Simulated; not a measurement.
Given this structure:

```xyz
8
Lattice="3.5125 0.0000 0.0000 0.0000 3.5125 0.0000 0.0000 0.0000 3.5125" Properties=species:S:1:pos:R:3 pbc="T T T"
B     0.0000    0.0000    0.0000
N     0.8781    0.8781    2.6344
B     0.0000    1.7562    1.7562
N     0.8781    2.6344    0.8781
B     1.7562    0.0000    1.7562
N     2.6344    0.8781    0.8781
B     1.7562    1.7562    0.0000
N     2.6344    2.6344    2.6344
```

Q: Describe what this structure looks like.

A: It has the composition BN. The lattice is face-centred cubic and the space group F-43m (No. 216). Its structure type: zinc blende (sphalerite type). The cell comprises 4 formula units: 4 B, 4 N. Each B has four N in a tetrahedral arrangement at 1.52 Å. Each N atom is coordinated by four B in a tetrahedral arrangement at 1.52 Å. The bonds build a three-dimensional framework.

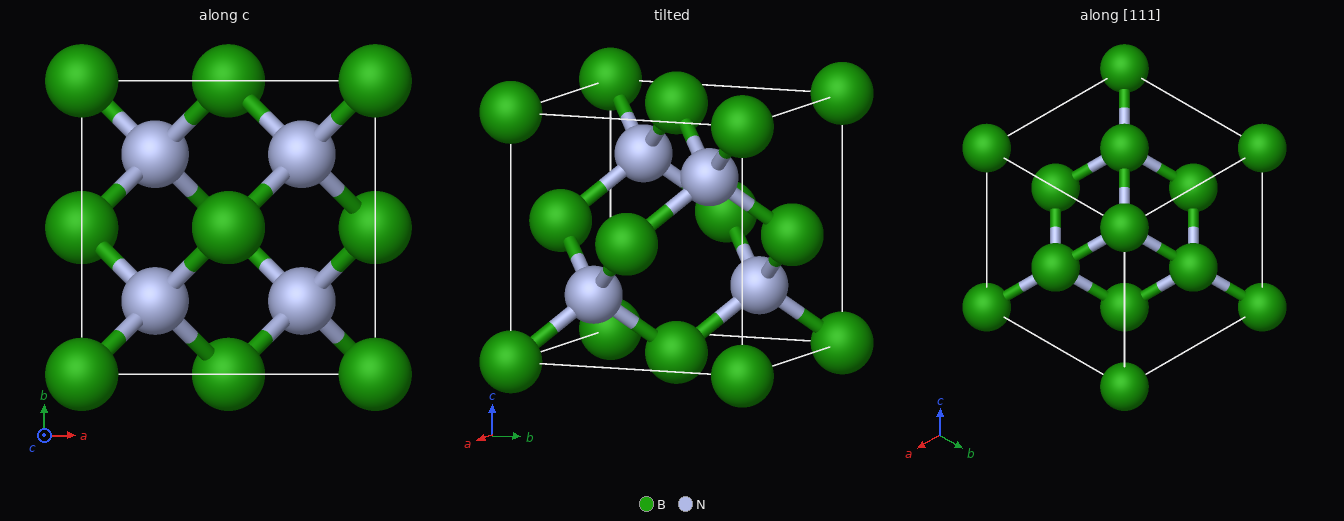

A ball-and-stick rendering, viewed along the c axis, slightly off an axis and along [111]. Lines trace the edges of the conventional unit cell.

Origin of the cell: a structure based on an entry of the Crystallography Open Database. The cell was then strained or its atoms displaced on purpose. The program was used for an electronic-structure calculation on it.

At this level of theory the cell isn't at rest (compressed, at 42 GPa), so its distances can differ from those at equilibrium, the more so the softer the solid.

Timing: the PBE single point behind this (2 atoms in its input) took 0.81 s of wall time on one thread of Arm Neoverse V2, with a peak memory of 0.24 GiB. Command: `dft run input.yaml --threads 1 --pin off --max-ram 2560MiB --backend cpu --events-out ev --progress --plain --runs-dir out`. The host was shared with other jobs. The program was a development build.
